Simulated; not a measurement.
# C₇H: geometry relaxation (part 4 of 4)

Continued. System: C₇H (slab, 8 atoms in the cell). Method: DFT PBE+D3(BJ), scalar-relativistic, plane waves, PAW, spin-polarised; cutoff 420 eV, 12×12×1 k-mesh, Gaussian smearing of 0.05 eV, collinear spins. The structure derives from an entry of the Crystallography Open Database. The input holds or restrains some coordinates. It belongs to a series of runs on one base structure; here: CH put at a bridge C-C site.

**Trajectory as extended XYZ, continued**
```
8
Lattice="2.4650 0.0000 0.0000 -1.2325 2.1348 0.0000 0.0000 0.0000 26.7987" Properties=species:S:1:pos:R:3:forces:R:3 step=5 energy=-1767.96118
C     1.2325    0.7116    8.5000    0.0000   0.0477   0.0236
C     0.0000    1.4232    8.5016    0.0000  -0.0405  -0.0166
C     0.0000    1.6103   11.8913    0.0000   0.0003   0.0036
C     0.0000    0.1869   11.8921    0.0000   0.0025   0.0007
C     0.0000   -0.1136   15.1536    0.0000  -0.0495   0.0013
C     1.2325    0.6088   15.1527    0.0000   0.0413  -0.0165
C     1.2325    1.3146   16.4209    0.0000   0.0038  -0.0178
H     1.2325    1.3128   17.4866    0.0000  -0.0056   0.0217
8
Lattice="2.4650 0.0000 0.0000 -1.2325 2.1348 0.0000 0.0000 0.0000 26.7987" Properties=species:S:1:pos:R:3:forces:R:3 step=6 energy=-1767.96180
C     1.2325    0.7116    8.5000    0.0000   0.0561   0.0222
C     0.0000    1.4232    8.5016    0.0000  -0.0470  -0.0181
C     0.0000    1.6488   11.8850    0.0000  -0.0037   0.0030
C     0.0000    0.2254   11.8859    0.0000   0.0040  -0.0032
C     0.0000   -0.1531   15.1221    0.0000  -0.0742  -0.0188
C     1.2325    0.5688   15.1204    0.0000   0.0682  -0.0228
C     1.2325    1.2747   16.3881    0.0000   0.0026   0.0855
H     1.2325    1.2718   17.4557    0.0000  -0.0060  -0.0479
8
Lattice="2.4650 0.0000 0.0000 -1.2325 2.1348 0.0000 0.0000 0.0000 26.7987" Properties=species:S:1:pos:R:3:forces:R:3 step=7 energy=-1767.96228
C     1.2325    0.7116    8.5000    0.0000   0.0631   0.0197
C     0.0000    1.4232    8.5016    0.0000  -0.0521  -0.0207
C     0.0000    1.6839   11.8728    0.0000  -0.0053   0.0008
C     0.0000    0.2604   11.8737    0.0000   0.0019  -0.0029
C     0.0000   -0.2118   15.0866    0.0000  -0.0561  -0.0198
C     1.2325    0.5104   15.0840    0.0000   0.0517  -0.0090
C     1.2325    1.2159   16.3524    0.0000   0.0025   0.1002
H     1.2325    1.2116   17.4205    0.0000  -0.0057  -0.0683
8
Lattice="2.4650 0.0000 0.0000 -1.2325 2.1348 0.0000 0.0000 0.0000 26.7987" Properties=species:S:1:pos:R:3:forces:R:3 step=8 energy=-1767.96269
C     1.2325    0.7116    8.5000    0.0000   0.0637   0.0173
C     0.0000    1.4232    8.5016    0.0000  -0.0520  -0.0228
C     0.0000    1.6880   11.8600    0.0000  -0.0047   0.0008
C     0.0000    0.2646   11.8608    0.0000  -0.0012   0.0003
C     0.0000   -0.2721   15.0675    0.0000  -0.0135  -0.0134
C     1.2325    0.4508   15.0644    0.0000   0.0098   0.0053
C     1.2325    1.1557   16.3337    0.0000   0.0030   0.0497
H     1.2325    1.1502   17.4010    0.0000  -0.0050  -0.0372
8
Lattice="2.4650 0.0000 0.0000 -1.2325 2.1348 0.0000 0.0000 0.0000 26.7987" Properties=species:S:1:pos:R:3:forces:R:3 step=9 energy=-1767.96321
C     1.2325    0.7116    8.5000    0.0000   0.0533   0.0194
C     0.0000    1.4232    8.5016    0.0000  -0.0440  -0.0214
C     0.0000    1.6414   11.8662    0.0000  -0.0033  -0.0080
C     0.0000    0.2181   11.8669    0.0000  -0.0023  -0.0057
C     0.0000   -0.3944   15.0456    0.0000   0.0677   0.0228
C     1.2325    0.3301   15.0424    0.0000  -0.0712   0.0422
C     1.2325    1.0340   16.3138    0.0000   0.0034  -0.0816
H     1.2325    1.0262   17.3792    0.0000  -0.0036   0.0322
8
Lattice="2.4650 0.0000 0.0000 -1.2325 2.1348 0.0000 0.0000 0.0000 26.7987" Properties=species:S:1:pos:R:3:forces:R:3 step=10 energy=-1767.96345
C     1.2325    0.7116    8.5000    0.0000   0.0340   0.0093
C     0.0000    1.4232    8.5016    0.0000  -0.0276  -0.0283
C     0.0000    1.5569   11.8125    0.0000   0.0024   0.0062
C     0.0000    0.1338   11.8131    0.0000  -0.0091   0.0204
C     0.0000   -0.5830   15.0448    0.0000   0.1356   0.0326
C     1.2325    0.1425   15.0414    0.0000  -0.1360   0.0532
C     1.2325    0.8457   16.3138    0.0000   0.0015  -0.1636
H     1.2325    0.8342   17.3782    0.0000  -0.0008   0.0702
8
Lattice="2.4650 0.0000 0.0000 -1.2325 2.1348 0.0000 0.0000 0.0000 26.7987" Properties=species:S:1:pos:R:3:forces:R:3 step=11 energy=-1767.96427
C     1.2325    0.7116    8.5000    0.0000   0.0295   0.0161
C     0.0000    1.4232    8.5016    0.0000  -0.0247  -0.0227
C     0.0000    1.5377   11.8444    0.0000   0.0001   0.0013
C     0.0000    0.1145   11.8452    0.0000  -0.0039   0.0054
C     0.0000   -0.5606   15.0585    0.0000   0.0746   0.0137
C     1.2325    0.1638   15.0554    0.0000  -0.0752   0.0269
C     1.2325    0.8677   16.3263    0.0000   0.0001  -0.0893
H     1.2325    0.8567   17.3913    0.0000  -0.0007   0.0486
8
Lattice="2.4650 0.0000 0.0000 -1.2325 2.1348 0.0000 0.0000 0.0000 26.7987" Properties=species:S:1:pos:R:3:forces:R:3 step=12 energy=-1767.96463
C     1.2325    0.7116    8.5000    0.0000   0.0151   0.0189
C     0.0000    1.4232    8.5016    0.0000  -0.0129  -0.0202
C     0.0000    1.4802   11.8578    0.0000  -0.0015  -0.0005
C     0.0000    0.0570   11.8588    0.0000  -0.0001  -0.0009
C     0.0000   -0.6301   15.0658    0.0000   0.0185  -0.0022
C     1.2325    0.0933   15.0629    0.0000  -0.0179   0.0048
C     1.2325    0.7977   16.3326    0.0000  -0.0023  -0.0141
H     1.2325    0.7855   17.3985    0.0000   0.0010   0.0141
8
Lattice="2.4650 0.0000 0.0000 -1.2325 2.1348 0.0000 0.0000 0.0000 26.7987" Properties=species:S:1:pos:R:3:forces:R:3 step=13 energy=-1767.96470
C     1.2325    0.7116    8.5000    0.0000   0.0035   0.0194
C     0.0000    1.4232    8.5016    0.0000  -0.0030  -0.0196
C     0.0000    1.4365   11.8606    0.0000  -0.0011   0.0000
C     0.0000    0.0134   11.8616    0.0000   0.0009  -0.0009
C     0.0000   -0.6861   15.0723    0.0000  -0.0026  -0.0022
C     1.2325    0.0370   15.0696    0.0000   0.0036   0.0002
C     1.2325    0.7415   16.3390    0.0000  -0.0034   0.0022
H     1.2325    0.7286   17.4052    0.0000   0.0021   0.0007
```

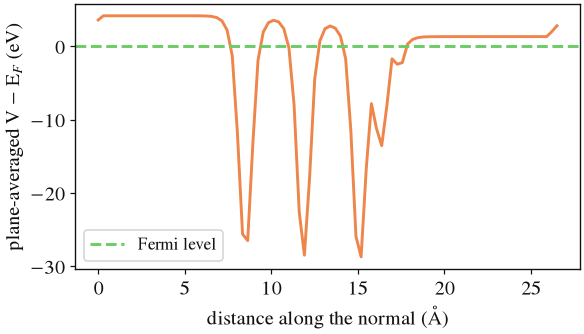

Figure 1. Plane average of the electrostatic potential energy of an electron across the cell, from the Fermi level. The vacuum level lies 1.32 eV above the Fermi level on the upper side and 4.16 eV on the lower.

This output came from the following input.

**The input**
```yaml
crystal:
  lattice:
    - [2.4650495083, 0.0, 0.0]
    - [-1.2325247542, 2.1347954958, 0.0]
    - [0.0, 0.0, 26.7987123419]
  atoms:
    - { symbol: C, position: [0.6666666667, 0.3333333333, 0.3171794186] }
    - { symbol: C, position: [0.3333333333, 0.6666666667, 0.3172394963] }
    - { symbol: C, position: [0.3333333333, 0.6666666667, 0.4421313613] }
    - { symbol: C, position: [0.0, 0.0, 0.442191439] }
    - { symbol: C, position: [0.0, 0.0, 0.567083304] }
    - { symbol: C, position: [0.6666666667, 0.3333333333, 0.5671433817] }
    - { symbol: C, position: [0.8333333333, 0.6666666667, 0.6178920886], spin: 1.0 }
    - { symbol: H, position: [0.8333333333, 0.6666666667, 0.6589388369] }
basis:
  ecutwfc: 420
kpoints:
  mp_grid: { grid: [12, 12, 1] }
hamiltonian:
  xc: pbe
  dispersion: d3bj
scf:
  occupations: { method: gaussian, width: 0.05 }
output:
  forces: true
  eigenvalues: true
  populations: true
magnetization:
  spin_polarized: true
relax:
  adjacent_minimum: "off"
  f_tol: 0.03
  max_steps: 70
  constraints: [{ sites: [0, 1] }]
efield:
  axis: 3
  dipole_correction: true
  ramp_width: 0.04
```

Launch command:
```bash
dft run input.yaml --threads 1 --pin off --max-ram 2560MiB --backend cpu --events-out ev --progress --plain --runs-dir out
```

**Summary**

| quantity | value |
| --- | --- |
| outcome | converged under the restraints of the input |
| electrons treated | 29 |
| free energy | −1767.9647 eV |
| work function, top face | 1.32 eV |
| work function, bottom face | 4.16 eV |
| Fermi energy | 1.976 eV |
| gap on the k-point mesh | none (metallic) |
| net moment of the cell | 0.12 μB |
| integrated absolute moment | 0.12 μB |
| final volume | 141.02 Å³ |
| work function (upper face) | 1.32 eV |
| largest force (length of the vector) at the end, held atoms and coordinates included | 0.020 eV/Å |
| hardware | 1 thread of Arm Neoverse V2, 24 GiB of memory available, shared host |
| wall time | 9.8 min |
| peak memory | 0.51 GiB |

**Remarks**

The electronic state found may not be the lowest one. Notes on the run: a screening estimate came out negative during mixing; starting moments were lost or changed.
